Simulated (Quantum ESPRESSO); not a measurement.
## Al₂O₃: band-structure run (part 3 of 3)

The same run, continued: Al₂O₃ (C2/c, 10 atoms in the cell); Kohn-Sham DFT of a periodic cell, LDA, GBRV 1.5 LDA, no spin polarisation (Quantum ESPRESSO 7.5); cutoff 612.26 eV, 6×6×6 k-mesh, fermi-dirac of 0.05 eV. The structure derives from a Materials Project entry.

**Log, continued**
```
   -14.3046 -13.9848 -13.8490 -13.0428 -12.7388 -12.6392  -2.3654  -1.8162
    -1.5766  -1.4051  -1.0971  -0.2894  -0.1576   0.5022   0.8379   1.0765
     1.2585   1.4171   1.5247   1.8028   2.2845   2.4921   2.6947   2.8720
    10.8754  11.0094  11.4768  11.6729  12.3268  12.8784  13.5305  14.0315
    14.3431

          k =-0.0796-0.6146-0.4918 (  4061 PWs)   bands (ev):

   -14.2859 -14.0766 -13.5792 -13.2645 -12.7381 -12.6435  -2.2259  -1.9287
    -1.5794  -1.3672  -0.7357  -0.6085   0.1770   0.4189   0.8631   0.9171
     1.1573   1.3643   1.6016   1.6649   2.3277   2.5505   2.5758   2.7921
    10.4128  11.0848  11.8356  11.9484  12.7490  13.1442  13.3192  13.9140
    14.2490

          k =-0.0796-0.6146-0.3403 (  4062 PWs)   bands (ev):

   -14.5063 -13.8570 -13.5387 -13.2844 -12.7382 -12.6284  -2.3610  -2.0728
    -1.5145  -1.3722  -1.2127  -0.0226   0.3013   0.4309   0.4478   1.0936
     1.2209   1.3160   1.7515   1.8658   2.2508   2.4254   2.6335   2.8794
     9.9590  11.3684  11.9437  11.9987  12.5518  13.2096  13.4393  13.8552
    14.0526

          k =-0.0796-0.6146-0.1889 (  4075 PWs)   bands (ev):

   -14.6170 -13.8582 -13.5911 -13.0797 -12.7313 -12.6115  -2.7005  -2.0638
    -1.7111  -1.2508  -1.1012  -0.2202  -0.0347   0.3771   0.8209   0.9243
     1.4584   1.5204   1.9029   1.9658   2.1909   2.5226   2.7417   2.9182
     9.7862  11.3638  11.6638  12.1070  12.3378  12.9588  13.4560  13.8297
    13.9985

          k =-0.0000-0.4917-0.0000 (  4074 PWs)   bands (ev):

   -14.6436 -13.9488 -13.5338 -13.0881 -12.7131 -12.5139  -2.8694  -2.0013
    -1.9862  -1.0852  -0.8122  -0.7511  -0.3834   0.6450   0.9967   1.1884
     1.3823   1.9598   1.9687   2.0173   2.1085   2.5391   2.7051   2.7311
    10.1415  10.9432  11.0111  12.0802  12.2369  12.8615  13.8555  13.9875
    14.4951

          k =-0.0000-0.4917 0.1515 (  4067 PWs)   bands (ev):

   -14.5903 -13.9062 -13.6047 -13.1154 -12.7231 -12.5375  -2.6983  -2.0163
    -1.8717  -1.0759  -0.9996  -0.5887  -0.3284   0.5583   0.9771   1.1677
     1.3756   1.6890   1.8720   2.0016   2.1719   2.5650   2.6499   2.8251
    10.2947  10.8934  11.3322  11.9804  12.2133  12.7533  13.7274  14.0159
    14.4145

          k =-0.0000-0.4917 0.3030 (  4066 PWs)   bands (ev):

   -14.4354 -13.9538 -13.6166 -13.2210 -12.7228 -12.5993  -2.2894  -1.9650
    -1.6323  -1.2827  -1.1499  -0.2688  -0.1727   0.3689   0.5871   1.0597
     1.4228   1.4475   1.7623   1.8401   2.3179   2.5713   2.6563   2.8518
    10.5802  11.0540  11.6077  11.7549  12.1435  13.0758  13.6964  13.7496
    14.2714

          k =-0.0000-0.4917-0.4544 (  4064 PWs)   bands (ev):

   -14.2008 -14.2008 -13.4178 -13.4178 -12.6735 -12.6735  -1.9336  -1.9336
    -1.5960  -1.5960  -0.6361  -0.6361   0.0922   0.0922   0.6639   0.6639
     1.4668   1.4668   1.7442   1.7442   2.4604   2.4604   2.7651   2.7651
    10.8985  10.8985  11.5927  11.5927  12.8446  12.8446  13.7659  13.7659
    14.1989

          k =-0.4774 0.0000-0.2243 (  4090 PWs)   bands (ev):

   -14.4997 -14.1181 -13.5665 -12.8505 -12.7343 -12.7137  -2.6311  -2.1765
    -1.6778  -1.0272  -0.9740  -0.5232  -0.2171   0.4777   0.6275   0.8301
     1.3641   1.7494   1.7569   1.9815   2.2029   2.7223   2.9022   2.9441
    10.4075  10.4934  11.6251  12.5273  12.6562  12.7339  12.7437  13.8120
    13.8337

          k =-0.4774 0.0000-0.0729 (  4094 PWs)   bands (ev):

   -14.4797 -14.0094 -13.6735 -12.9216 -12.7180 -12.7099  -2.5576  -2.0111
    -1.6755  -1.2639  -1.0075  -0.4065  -0.0744   0.5780   0.6923   0.8544
     1.3622   1.4693   1.7774   1.9390   2.2634   2.5023   2.8505   2.9148
    10.2331  11.0435  11.6816  12.0737  12.5395  12.8081  13.2166  13.7957
    14.0116

          k =-0.4774 0.0000 0.0786 (  4060 PWs)   bands (ev):

   -14.3813 -13.9196 -13.7458 -13.1226 -12.7015 -12.6999  -2.3745  -1.7352
    -1.5783  -1.5212  -1.1600   0.0182   0.0377   0.4666   0.7048   1.0453
     1.3023   1.3774   1.4111   1.8708   2.2600   2.3753   2.7127   2.7670
    10.3491  11.2230  11.7560  11.9810  12.6587  13.1545  13.3196  14.0748
    14.1892

          k =-0.4774 0.0000-0.6788 (  4046 PWs)   bands (ev):

   -14.1831 -14.1831 -13.4213 -13.4213 -12.6957 -12.6957  -2.0957  -2.0957
    -1.4600  -1.4600  -0.6379  -0.6379   0.3835   0.3835   0.9365   0.9365
     1.3328   1.3328   1.4500   1.4500   2.4329   2.4329   2.5958   2.5958
    10.6839  10.6839  12.0194  12.0194  13.0934  13.0934  13.6862  13.6863
    14.3912

     the Fermi energy is     5.7259 ev

!    total energy              =    -221.60836490 Ry
     estimated scf accuracy    <          1.8E-10 Ry
     smearing contrib. (-TS)   =       0.00000000 Ry
     internal energy E=F+TS    =    -221.60836490 Ry

     The total energy is F=E-TS. E is the sum of the following terms:
     one-electron contribution =     -96.60241769 Ry
     hartree contribution      =      75.79175097 Ry
     xc contribution           =     -61.10002476 Ry
     ewald contribution        =    -139.69767342 Ry

     convergence has been achieved in  10 iterations

     Forces acting on atoms (cartesian axes, Ry/au):

     atom    1 type  1   force =    -0.00064889   -0.00231554    0.00101144
     atom    2 type  1   force =     0.00064889    0.00231554   -0.00101144
     atom    3 type  1   force =    -0.00064889    0.00231554    0.00101144
     atom    4 type  1   force =     0.00064889   -0.00231554   -0.00101144
     atom    5 type  2   force =    -0.01056692   -0.00460124   -0.00199206
     atom    6 type  2   force =     0.00000000   -0.00714952    0.00000000
     atom    7 type  2   force =     0.01056692   -0.00460124    0.00199206
     atom    8 type  2   force =     0.01056692    0.00460124    0.00199206
     atom    9 type  2   force =    -0.00000000    0.00714952   -0.00000000
     atom   10 type  2   force =    -0.01056692    0.00460124   -0.00199206

     Total force =     0.026013     Total SCF correction =     0.000012

     Computing stress (Cartesian axis) and pressure

          total   stress  (Ry/bohr**3)                   (kbar)     P=      -62.43
  -0.00044323   0.00000000   0.00005096          -65.20        0.00        7.50
  -0.00000000  -0.00040935   0.00000000           -0.00      -60.22        0.00
   0.00005096  -0.00000000  -0.00042068            7.50       -0.00      -61.88

=------------------------------------------------------------------------------=
   JOB DONE.
=------------------------------------------------------------------------------=
```

**File pp_density.out**
```
This program is part of the open-source Quantum ESPRESSO suite
     for quantum simulation of materials; please cite
         "P. Giannozzi et al., J. Phys.:Condens. Matter 21 395502 (2009);
         "P. Giannozzi et al., J. Phys.:Condens. Matter 29 465901 (2017);
         "P. Giannozzi et al., J. Chem. Phys. 152 154105 (2020);
          URL
     in publications or presentations arising from this work. More details at

     ./tmp/pwscf.save/

     IMPORTANT: XC functional enforced from input :
     Exchange-correlation= PZ
                           (   1   1   0   0   0   0   0)
     Any further DFT definition will be discarded
     Please, verify this is what you really want

     G-vector sticks info
     --------------------
     sticks:   dense  smooth     PW     G-vecs:    dense   smooth      PW
     Sum        2607    1305    395                92283    32641    5383

     Using Slab Decomposition

     Calling punch_plot, plot_num =   0
     Writing data to file  density.dat
     Reading data from file  density.dat

     Writing data to be plotted to file density.cube
     Plot Type: 3D                     Output format: Gaussian cube

=------------------------------------------------------------------------------=
   JOB DONE.
=------------------------------------------------------------------------------=
```

**File pp_potential.out**
```
This program is part of the open-source Quantum ESPRESSO suite
     for quantum simulation of materials; please cite
         "P. Giannozzi et al., J. Phys.:Condens. Matter 21 395502 (2009);
         "P. Giannozzi et al., J. Phys.:Condens. Matter 29 465901 (2017);
         "P. Giannozzi et al., J. Chem. Phys. 152 154105 (2020);
          URL
     in publications or presentations arising from this work. More details at

     ./tmp/pwscf.save/

     IMPORTANT: XC functional enforced from input :
     Exchange-correlation= PZ
                           (   1   1   0   0   0   0   0)
     Any further DFT definition will be discarded
     Please, verify this is what you really want

     G-vector sticks info
     --------------------
     sticks:   dense  smooth     PW     G-vecs:    dense   smooth      PW
     Sum        2607    1305    395                92283    32641    5383

     Using Slab Decomposition

     Calling punch_plot, plot_num =  11
     Writing data to file  potential.dat
     Reading data from file  potential.dat

     Writing data to be plotted to file potential.cube
     Plot Type: 3D                     Output format: Gaussian cube

=------------------------------------------------------------------------------=
   JOB DONE.
=------------------------------------------------------------------------------=
```

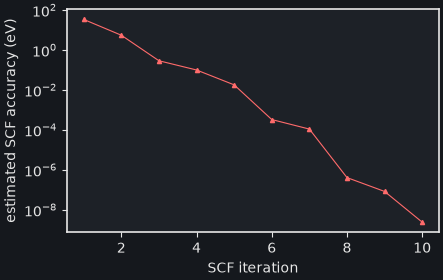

Figure 1. Convergence of the self-consistent field: estimated SCF accuracy against the iteration. The field takes 10 iterations in all.

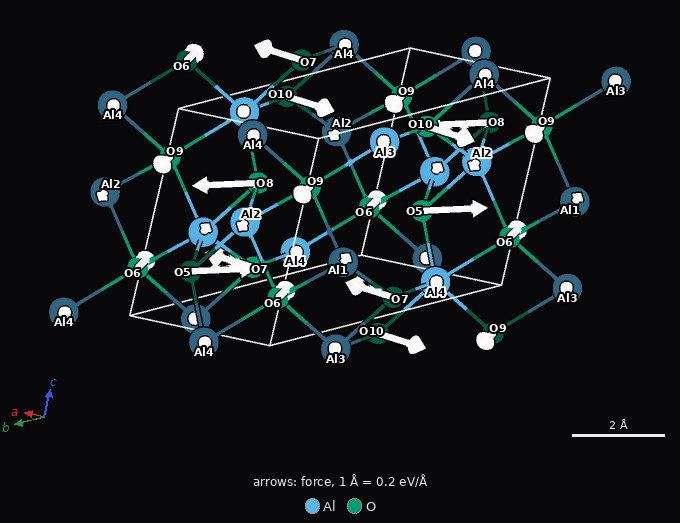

Figure 2. Forces on the atoms as white arrows (ball-and-stick view of the cell of the calculation, seen at an oblique angle; neighbours outside the cell are drawn fainter; atoms are numbered from 1 in the order of the input). The largest act on O5, O7, O8, O10 (0.30 eV/Å); O6, O9 (0.18 eV/Å). The geometry is not a stationary point of this energy.

The run was set up as follows.

**Input file**
```
&CONTROL
  calculation = 'scf'
  prefix = 'pwscf'
  outdir = './tmp'
  pseudo_dir = './pseudo'
  tprnfor = .true.
  tstress = .true.
  disk_io = 'low'
/
&SYSTEM
  ibrav = 0
  celldm(1) = 8
  nat = 10
  ntyp = 2
  ecutwfc = 45
  ecutrho = 360
  nbnd = 33
  occupations = 'smearing'
  smearing = 'fd'
  degauss = 0.00367493
/
&ELECTRONS
  conv_thr = 2d-09
  electron_maxstep = 120
  mixing_beta = 0.5
/
ATOMIC_SPECIES
Al    26.9815 al_lda_v1.uspp.F.UPF
O     15.9990 o_lda_v1.2.uspp.F.UPF
CELL_PARAMETERS alat
  1.0472572073102  -0.6779147560991   0.0000000000000
  1.0472572073102   0.6779147560991   0.0000000000000
 -0.5169705907132   0.0000000000000   1.1002591549275
ATOMIC_POSITIONS crystal
Al     0.7420240000    0.9272510000    0.4189570000
Al     0.2579760000    0.0727490000    0.5810430000
Al     0.9272510000    0.7420240000    0.9189570000
Al     0.0727490000    0.2579760000    0.0810430000
O      0.3926860000    0.1806220000    0.3549530000
O      0.9573580000    0.0426420000    0.2500000000
O      0.8193780000    0.6073140000    0.1450470000
O      0.6073140000    0.8193780000    0.6450470000
O      0.0426420000    0.9573580000    0.7500000000
O      0.1806220000    0.3926860000    0.8549530000
K_POINTS automatic
6 6 6 0 0 0
```

**File pp_density.in**
```
&INPUTPP
  prefix = 'pwscf'
  outdir = './tmp'
  filplot = 'density.dat'
  plot_num = 0
/
&PLOT
  nfile = 1
  filepp(1) = 'density.dat'
  iflag = 3
  output_format = 6
  fileout = 'density.cube'
/
```

**File pp_potential.in**
```
&INPUTPP
  prefix = 'pwscf'
  outdir = './tmp'
  filplot = 'potential.dat'
  plot_num = 11
/
&PLOT
  nfile = 1
  filepp(1) = 'potential.dat'
  iflag = 3
  output_format = 6
  fileout = 'potential.cube'
/
```

**File bands.in**
```
&CONTROL
  calculation = 'bands'
  prefix = 'pwscf'
  outdir = './tmp'
  pseudo_dir = './pseudo'
  disk_io = 'low'
  verbosity = 'high'
/
&SYSTEM
  ibrav = 0
  celldm(1) = 8
  nat = 10
  ntyp = 2
  ecutwfc = 45
  ecutrho = 360
  nbnd = 33
  occupations = 'smearing'
  smearing = 'fd'
  degauss = 0.00367493
/
&ELECTRONS
  conv_thr = 1d-08
  electron_maxstep = 120
  mixing_beta = 0.5
  diago_full_acc = .true.
  startingwfc = 'random'
/
ATOMIC_SPECIES
Al    26.9815 al_lda_v1.uspp.F.UPF
O     15.9990 o_lda_v1.2.uspp.F.UPF
CELL_PARAMETERS alat
  1.0472572073102  -0.6779147560991   0.0000000000000
  1.0472572073102   0.6779147560991   0.0000000000000
 -0.5169705907132   0.0000000000000   1.1002591549275
ATOMIC_POSITIONS crystal
Al     0.7420240000    0.9272510000    0.4189570000
Al     0.2579760000    0.0727490000    0.5810430000
Al     0.9272510000    0.7420240000    0.9189570000
Al     0.0727490000    0.2579760000    0.0810430000
O      0.3926860000    0.1806220000    0.3549530000
O      0.9573580000    0.0426420000    0.2500000000
O      0.8193780000    0.6073140000    0.1450470000
O      0.6073140000    0.8193780000    0.6450470000
O      0.0426420000    0.9573580000    0.7500000000
O      0.1806220000    0.3926860000    0.8549530000
K_POINTS crystal
60
 0.0000000000  0.0000000000  0.0000000000 1
-0.1088670745 -0.1088670745 -0.0406636117 1
-0.2177341490 -0.2177341490 -0.0813272233 1
-0.3266012236 -0.3266012236 -0.1219908350 1
-0.4354682981 -0.4354682981 -0.1626544466 1
-0.5443353726 -0.5443353726 -0.2033180583 1
-0.6532024471 -0.6532024471 -0.2439816699 1
-0.7620695216 -0.7620695216 -0.2846452816 1
-0.5803917338 -0.5803917338 -0.4547467112 1
-0.3987139460 -0.3987139460 -0.6248481408 1
-0.5000000000 -0.5000000000 -0.5000000000 1
-0.5284149221 -0.4715850779 -0.5000000000 1
-0.4715850779  0.4715850779  0.5000000000 1
-0.3772680624  0.3772680624  0.5000000000 1
-0.2829510468  0.2829510468  0.5000000000 1
-0.1886340312  0.1886340312  0.5000000000 1
-0.0943170156  0.0943170156  0.5000000000 1
 0.0000000000  0.0000000000  0.5000000000 1
-0.1406781372 -0.1406781372  0.5694446972 1
-0.2813562743 -0.2813562743  0.6388893944 1
-0.4220344115 -0.4220344115  0.7083340917 1
-0.5627125487 -0.5627125487  0.7777787889 1
-0.7033906858 -0.7033906858  0.8472234861 1
-0.8440688230 -0.8440688230  0.9166681833 1
-0.9847469602 -0.9847469602  0.9861128805 1
-1.1254250973 -1.1254250973  1.0555575777 1
-1.0671874259 -1.0671874259  0.8965898625 1
-1.0089497544 -1.0089497544  0.7376221473 1
-0.9507120829 -0.9507120829  0.5786544321 1
-0.8924744114 -0.8924744114  0.4196867169 1
-0.8342367399 -0.8342367399  0.2607190017 1
-0.7759990685 -0.7759990685  0.1017512865 1
-0.7177613970 -0.7177613970 -0.0572164287 1
-0.6595237255 -0.6595237255 -0.2161841439 1
-0.6012860540 -0.6012860540 -0.3751518592 1
 0.1254250973  1.1254250973 -1.0555575777 1
-0.0562526905  0.9437473095 -0.8854561481 1
-0.2379304784  0.7620695216 -0.7153547184 1
-0.3034478588  0.6965521412 -0.5365160388 1
-0.3689652392  0.6310347608 -0.3576773592 1
-0.4344826196  0.5655173804 -0.1788386796 1
-0.5000000000  0.5000000000  0.0000000000 1
-0.4166666667  0.4166666667  0.0000000000 1
-0.3333333333  0.3333333333  0.0000000000 1
-0.2500000000  0.2500000000  0.0000000000 1
-0.1666666667  0.1666666667  0.0000000000 1
-0.0833333333  0.0833333333  0.0000000000 1
 0.0000000000  0.0000000000  0.0000000000 1
-0.0714285714  0.0000000000 -0.0714285714 1
-0.1428571429  0.0000000000 -0.1428571429 1
-0.2142857143  0.0000000000 -0.2142857143 1
-0.2857142857  0.0000000000 -0.2857142857 1
-0.3571428571  0.0000000000 -0.3571428571 1
-0.4285714286  0.0000000000 -0.4285714286 1
-0.5000000000  0.0000000000 -0.5000000000 1
-0.5000000000  0.0000000000  0.0000000000 1
-0.3750000000  0.0000000000  0.0000000000 1
-0.2500000000  0.0000000000  0.0000000000 1
-0.1250000000  0.0000000000  0.0000000000 1
 0.0000000000  0.0000000000  0.0000000000 1
```

Launch command:
```bash
OMP_NUM_THREADS=1 mpirun -n 2 pw.x -nk 2 -in pw.in > pw.out
OMP_NUM_THREADS=1 mpirun -n 1 pp.x -in pp_density.in > pp_density.out
OMP_NUM_THREADS=1 mpirun -n 1 pp.x -in pp_potential.in > pp_potential.out
OMP_NUM_THREADS=1 mpirun -n 2 pw.x -nk 2 -in bands.in > bands.out
```

**Key numbers**

- outcome: converged
- space group (tolerance 0.01 Å): C2/c (15)
- electrons treated: 48
- free energy: −3015.1354 eV
- Fermi energy of the self-consistent step: 5.726 eV
- gap on the k-point mesh: 4.42 eV
- gap on the band path: 4.41 eV
- pressure: −6.24 GPa
- largest force (length of the vector): 0.301 eV/Å
- hardware: 2 threads of Arm Neoverse V2, 24 GiB of memory available, shared host
- wall time: 3 min (CPU time 5.9 min)
- peak memory: 0.54 GiB

The cell is under a tension of 6.2 GPa at this level, so it is not at its volume of zero pressure.
